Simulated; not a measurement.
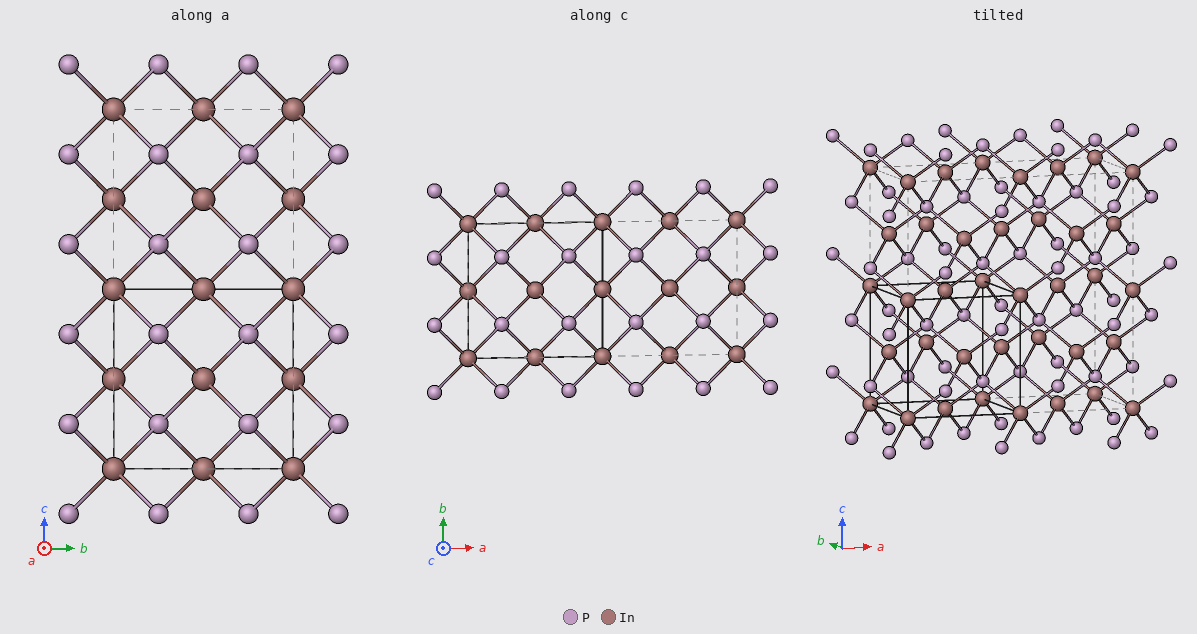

Crystal structure, ball-and-stick style, seen along the a axis, along the c axis and slightly off an axis. Shown are 2×1×2 repeats of the drawn cell (a repeat of the simulation cell), one of them outlined in solid lines. Some neighbours outside the box are added.

- The formula is InP.
- Strictly the space group is Imm2 (No. 44, within 0.01 Å). It is a distorted form of a face-centred cubic structure, space group F-43m (No. 216) within 0.25 Å: zinc blende (sphalerite type).
- There are 8 atoms in the cell: 4 In, 4 P.
- Around each P lie four In in a tetrahedral arrangement. Each In atom has four P in a tetrahedral arrangement around it.
- The bonds build a three-dimensional framework.

Starting structure: a structure as deposited in the Crystallography Open Database. The cell was then strained or its atoms displaced on purpose. It went into a calculation with the program.

Timing: the PBE single point behind this (2 atoms in its input) needed 9.4 s of wall time on one thread of Arm Neoverse V1, with a peak memory of 0.37 GiB. The host was shared, so the time is rough. The program was a development build.
